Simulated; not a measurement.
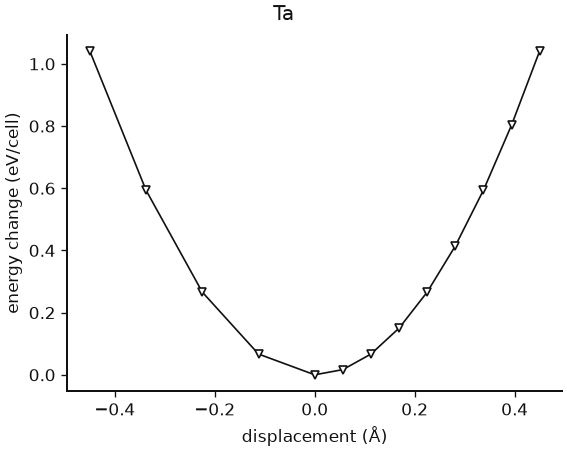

The plot gives the computed energy change against displacement for Ta, space group Im-3m (No. 229).

Structure:
```yaml
crystal:
  lattice:
    - [-3.30256, -3.30256, 3.30256]
    - [-3.30256, 3.30256, -3.30256]
    - [3.30256, -3.30256, -3.30256]
  atoms:
    - { symbol: Ta, position: [0.50000, 0.50000, 0.50000] }
    - { symbol: Ta, position: [0.00000, 0.50000, 0.50000] }
    - { symbol: Ta, position: [0.50000, 0.00000, 0.50000] }
    - { symbol: Ta, position: [0.00000, 0.00000, 0.50000] }
    - { symbol: Ta, position: [0.50000, 0.50000, 0.00000] }
    - { symbol: Ta, position: [0.00000, 0.50000, 0.00000] }
    - { symbol: Ta, position: [0.50000, 0.00000, 0.00000] }
    - { symbol: Ta, position: [0.00000, 0.00000, 0.00000] }
```

How it was computed, with an electronic-structure code: one atom of a crystal moved along a line, all else fixed, by plane-wave density functional theory with PAW datasets, free energies less that of the undisturbed cell, pressure positive in compression; scalar-relativistic. Level: PBE, no spin polarisation.

```csv
setting,value
wave cutoff,420 eV
k mesh,10×10×10
occupations,Gaussian
smearing width,0.15 eV
k shift,"(0, 0, 0) (mesh steps)"
start,as given
moved atom,1
direction,"(0, 0, 1) (Cartesian unit vector)"
```

The points at displacement −0.3375, −0.1125, 0.225 and 0.45 follow from computed ones by symmetry.

From this curve and the settings, what does the calculation give for the force along the direction (sum over moved atoms) and pressure at the same points?

The force along the direction (sum over moved atoms) falls from 4.49 eV/Å at displacement −0.4500 Å to −4.49 eV/Å at 0.4500 Å, and changes sign near 0.00 Å. The pressure goes from 6.650 GPa at displacement −0.4500 Å to 6.650 GPa at 0.4500 Å, not monotonically, with a low of 3.135 GPa at 0.0000 Å.

```csv
displacement (Å),force along the direction (sum over moved atoms) (eV/Å),pressure (GPa)
-0.4500,4.49,6.650
-0.3375,3.46,5.143
-0.2250,2.35,4.030
-0.1125,1.19,3.357
0.0000,0.00,3.135
0.0563,-0.59,3.191
0.1125,-1.19,3.357
0.1688,-1.77,3.637
0.2250,-2.35,4.030
0.2813,-2.91,4.534
0.3375,-3.46,5.143
0.3938,-3.98,5.850
0.4500,-4.49,6.650
```

Note: reference crystal is not relaxed.

Timing: 9 of the runs behind this (PBE single point; inputs of 8 atoms) took 13 to 39 s of wall time each (median 28 s), on 2 threads of Intel Xeon Platinum 8259CL (Skylake/Cascade Lake). Launch command: `dft run input.yaml --threads 2 --pin off --max-ram 5120MiB --backend cpu --events-out ev --progress --plain --runs-dir out`. The hosts were shared, so the times are rough. The program was a development build.
